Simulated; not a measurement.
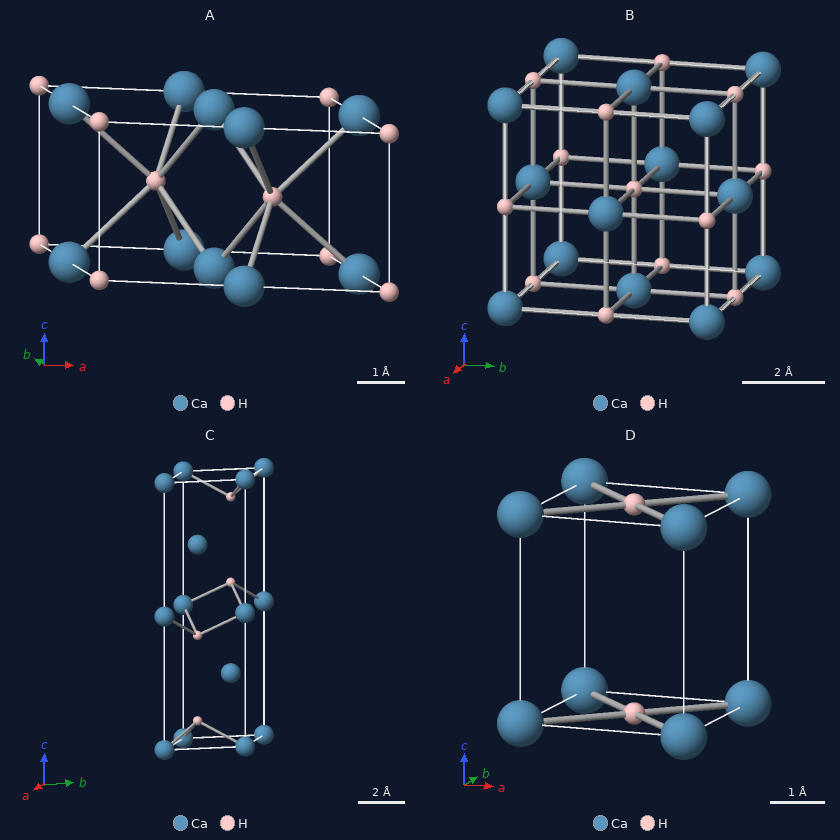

Four structures of CaH, each relaxed to rest (conventional cells in solid outline, small ones repeated, each panel with its own scale). Method: DFT PBE, scalar-relativistic, plane waves, PAW, without spin polarisation.

> Name the structure in each panel.

A: 6 atoms a cell on a primitive hexagonal lattice, P6/mmm; B: rock salt (NaCl type), Fm-3m; C: 8 atoms a cell on a primitive hexagonal lattice, P6_3/mmc; D: 2 atoms a cell on a primitive tetragonal lattice, P4/mmm.

> Rank them by energy, lowest first.

C, then B (+62 meV/atom), D (+206 meV/atom) and A (+517 meV/atom), energies at zero smearing.

> Collect the results in a table.

| panel | structure | E − E(lowest) (meV/atom) | volume (Å³/atom) | gap (eV) |
| --- | --- | --- | --- | --- |
| C | P6_3/mmc | 0 | 18.1 | metal |
| B | Fm-3m | 62 | 17.0 | metal |
| D | P4/mmm | 206 | 21.9 | metal |
| A | P6/mmm | 517 | 21.0 | metal |

Some of these may be structure types tried for this composition rather than known phases, and the most stable form need not be among them. Gaps are taken on the k-mesh, the band path or extra points of each run.

Run times: 4 timed runs behind this (PBE cell relaxation; inputs of 2 to 8 atoms) needed 13 to 25 s of wall time each, on 1 to 2 threads of various AMD EPYC, Arm Neoverse and Intel Xeon processors. The hosts were shared, so the times are rough. The program was a development build.
